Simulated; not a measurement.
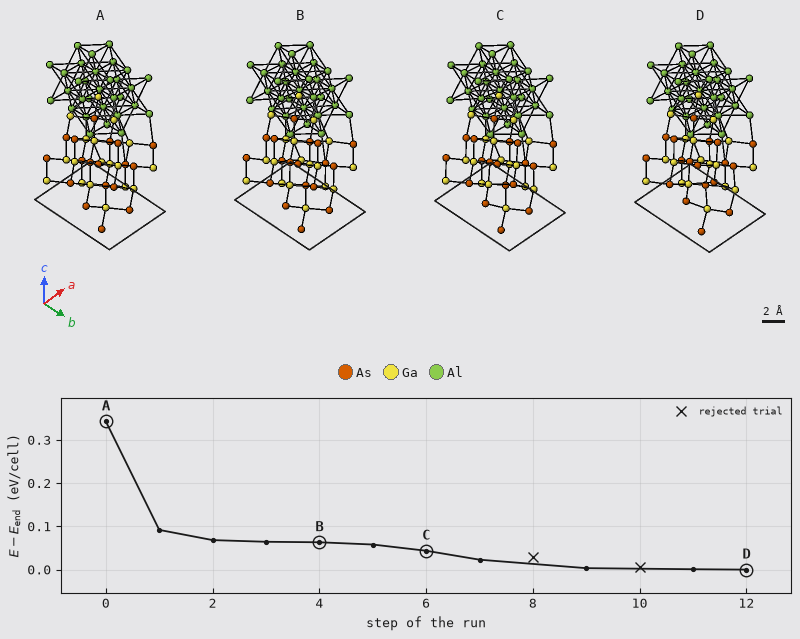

Frames of a relaxation of an interface cell of composition Al5Ga3As3, marked on the history of the run. Style: ball-and-stick. Shown: the 2 × 1 repeat of the cell, outlined in the plane, without the vacuum (origin shifted), from a free direction.

Case: film shifted by (0, 0) in the plane.

Theory: DFT PBE, scalar-relativistic, plane waves, PAW.

Input
```yaml
crystal:
  lattice:
    - [4.0626003656, 0.0, 0.0]
    - [-2.0313001828, 10.5549453661, 0.0]
    - [0.0, 0.0, 28.9274280604]
  atoms:
    - { symbol: As, position: [0.6666666667, 0.3333333333, 0.2592695066] }
    - { symbol: As, position: [0.0, 0.0, 0.2592695066] }
    - { symbol: As, position: [0.3333333333, 0.6666666667, 0.2592695066] }
    - { symbol: Ga, position: [0.4444444444, 0.8888888889, 0.2879369299] }
    - { symbol: Ga, position: [0.7777777778, 0.5555555556, 0.2879369299] }
    - { symbol: Ga, position: [0.1111111111, 0.2222222222, 0.2879369299] }
    - { symbol: As, position: [0.7777777778, 0.5555555556, 0.3739392] }
    - { symbol: As, position: [0.1111111111, 0.2222222222, 0.3739392] }
    - { symbol: As, position: [0.4444444444, 0.8888888889, 0.3739392] }
    - { symbol: Ga, position: [0.5555555556, 0.1111111111, 0.4026066234] }
    - { symbol: Ga, position: [0.8888888889, 0.7777777778, 0.4026066234] }
    - { symbol: Ga, position: [0.2222222222, 0.4444444444, 0.4026066234] }
    - { symbol: As, position: [0.8888888889, 0.7777777778, 0.4886088935] }
    - { symbol: As, position: [0.2222222222, 0.4444444444, 0.4886088935] }
    - { symbol: As, position: [0.5555555556, 0.1111111111, 0.4886088935] }
    - { symbol: Ga, position: [0.6666666667, 0.3333333333, 0.5172763169] }
    - { symbol: Ga, position: [0.0, 0.0, 0.5172763169] }
    - { symbol: Ga, position: [0.3333333333, 0.6666666667, 0.5172763169] }
    - { symbol: Al, position: [0.3333333333, 0.6666666667, 0.603353793] }
    - { symbol: Al, position: [0.1333333333, 0.2666666667, 0.603353793] }
    - { symbol: Al, position: [0.7333333333, 0.4666666667, 0.603353793] }
    - { symbol: Al, position: [0.9333333333, 0.8666666667, 0.603353793] }
    - { symbol: Al, position: [0.5333333333, 0.0666666667, 0.603353793] }
    - { symbol: Al, position: [0.8272291743, 0.6631000673, 0.6720421432] }
    - { symbol: Al, position: [0.6272291743, 0.2631000673, 0.6720421432] }
    - { symbol: Al, position: [0.2272291743, 0.4631000673, 0.6720421432] }
    - { symbol: Al, position: [0.4272291743, 0.8631000673, 0.6720421432] }
    - { symbol: Al, position: [0.0272291743, 0.0631000673, 0.6720421432] }
    - { symbol: Al, position: [0.3211250152, 0.6595334678, 0.7407304934] }
    - { symbol: Al, position: [0.1211250152, 0.2595334678, 0.7407304934] }
    - { symbol: Al, position: [0.7211250152, 0.4595334678, 0.7407304934] }
    - { symbol: Al, position: [0.9211250152, 0.8595334678, 0.7407304934] }
    - { symbol: Al, position: [0.5211250152, 0.0595334678, 0.7407304934] }
basis:
  ecutwfc: 420
kpoints:
  mp_grid: { grid: [9, 4, 1] }
hamiltonian:
  xc: pbe
scf:
  occupations: { method: gaussian, width: 0.1 }
output:
  forces: true
  eigenvalues: true
  populations: true
  write_density: true
  write_potential: true
  elf: true
  volumetric_format: npy
relax:
  adjacent_minimum: "off"
  f_tol: 0.03
  max_steps: 70
efield:
  axis: 3
  dipole_correction: true
  ramp_width: 0.04
```

Run as
```bash
dft run input.yaml --threads 4 --pin off --max-ram 10240MiB --backend cpu --events-out ev --progress --plain --runs-dir out
```

Q: Describe the path.

A: Over 10 accepted moves (12 points after the start) the energy falls by 0.343 eV per cell of the calculation. Largest force component: 0.74 eV/Å at the start, 0.012 eV/Å at the end. The line search rejected the trial steps at points 8, 10 of the run, counted from 0. The forces were under the threshold at step 3 (counted from 0), but the run went on from there. The atom that moves furthest relative to the layer's centre is As3 (0.54 Å along the normal (+c)). Largest moves by element: As 0.54 Å, Ga 0.23 Å, Al 0.15 Å. The cell stays as it was. Some distances before and after: As15–Al23 3.352 → 3.123 Å, Ga17–Al22 2.860 → 2.649 Å, Ga16–Al21 2.860 → 2.707 Å, Al19–Al24 2.854 → 2.748 Å. Among the angles between lasting bonds that change: As3–Ga4–As9 109.5° → 90.0°, As3–Ga5–As7 109.5° → 94.0°, Ga4–As3–Ga5 109.5° → 123.5°. Cost: 56 min on 4 threads of Arm Neoverse V1, on a shared host, peak memory 5.9 GiB. From step 0 to 4: Ga17 moves most (0.21 Å), energy −0.280 eV per cell of the calculation. From step 4 to 6: As3 moves most (0.25 Å), energy −19.6 meV per cell of the calculation. From step 6 to 12: As3 moves most (0.29 Å), energy −43.7 meV per cell of the calculation.

```tsv
step	E − E(0), meV/atom	largest force component, eV/Å	note
0	0.00	0.7384	
1	-7.61	0.1715	
2	-8.32	0.0645	
3	-8.44	0.0259	
4	-8.47	0.0227	
5	-8.63	0.0539	
6	-9.07	0.1096	
7	-9.70	0.1236	
8	-9.54	0.2622	rejected
9	-10.29	0.0540	
10	-10.19	0.0931	rejected
11	-10.37	0.0190	
12	-10.39	0.0116
```
